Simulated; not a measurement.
Te24Mo12O (cell charge −2, with a compensating background) (cell with a defect)

```
CELL_PARAMETERS angstrom
-6.99046 0.00000 -7.62440
3.49523 6.05392 -7.62440
3.49523 -6.05392 -7.62440
ATOMIC_POSITIONS crystal
Te 0.57683 0.25175 0.41362
Te 0.23657 0.91140 0.07343
Te 0.41292 0.09094 0.74614
Te 0.90928 0.08782 0.25295
Te 0.41614 0.58418 0.24974
Te 0.07713 0.25849 0.91221
Te 0.73591 0.90974 0.57294
Te 0.58362 0.75008 0.91393
Te 0.23476 0.41091 0.57274
Te 0.07525 0.75201 0.42038
Te 0.73617 0.41079 0.07167
Te 0.90699 0.58180 0.74382
Te 0.74520 0.42009 0.58210
Te 0.41296 0.08784 0.24972
Te 0.58476 0.26229 0.92489
Te 0.08810 0.25960 0.42437
Te 0.58742 0.76297 0.42154
Te 0.24576 0.42050 0.08348
Te 0.91223 0.08474 0.74891
Te 0.74566 0.92162 0.08254
Te 0.40999 0.58685 0.74920
Te 0.24674 0.92056 0.58254
Te 0.91193 0.58725 0.24674
Te 0.10243 0.77741 0.93936
Mo 0.98329 0.51386 0.49467
Mo 0.66284 0.15794 0.17620
Mo 0.83896 0.33267 0.82025
Mo 0.33943 0.33777 0.31975
Mo 0.84152 0.83654 0.31920
Mo 0.48244 0.51634 0.99849
Mo 0.16151 0.15712 0.67862
Mo 0.97603 0.02689 0.00038
Mo 0.65794 0.65829 0.67565
Mo 0.48300 0.01431 0.49966
Mo 0.16359 0.65077 0.18881
Mo 0.35196 0.83843 0.81287
O 0.01985 0.69538 0.85737
```

Computed without spin polarisation.

Level of theory: DFT PBE+D3(BJ), scalar-relativistic, plane waves, PAW.

What will maps of the valence pseudo-density and electron localisation function show?

Answer. Te–Mo (2.73 Å): ρ is about 0.44 e/Å³ halfway; the ELF is about 0.50 at the midpoint.

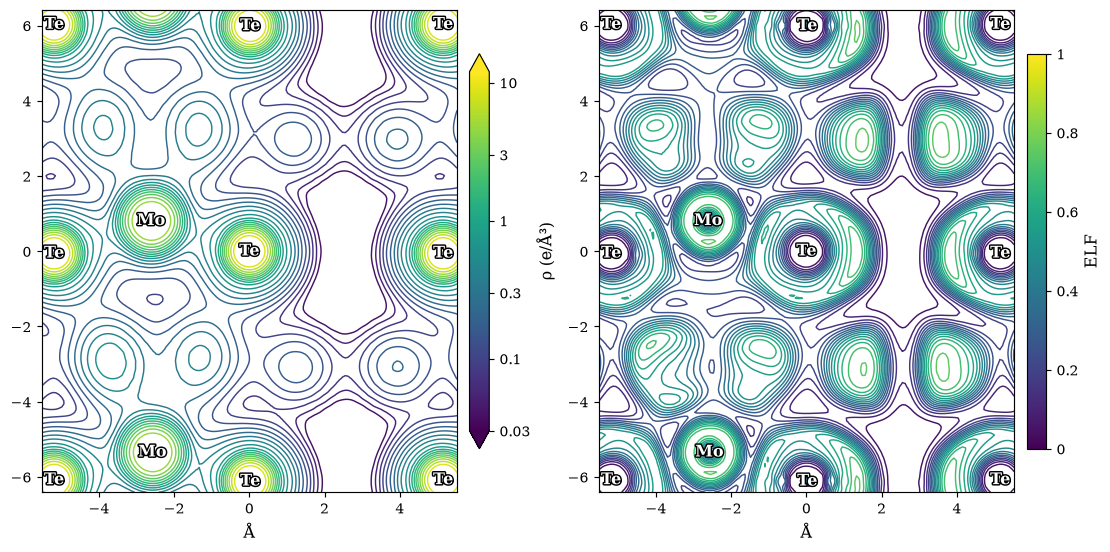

Computed valence pseudo-density and electron localisation function on the (011) plane of the calculation cell, in this order. Atoms just off the plane (Te, 0.9 Å away) can leave unmarked features too.

In a PAW calculation such maps are meaningful between the atoms, not at the nuclei.

The PBE+D3(BJ) relaxation behind this (37 atoms in its input) took 4 min of wall time on 4 threads of Intel Xeon 6975P-C (Granite Rapids), with a peak memory of 5.6 GiB. Launch command: `dft run input.yaml --threads 4 --pin off --max-ram 10240MiB --backend cpu --events-out ev --progress --plain --runs-dir out`. The host was shared, and the program was a development build.
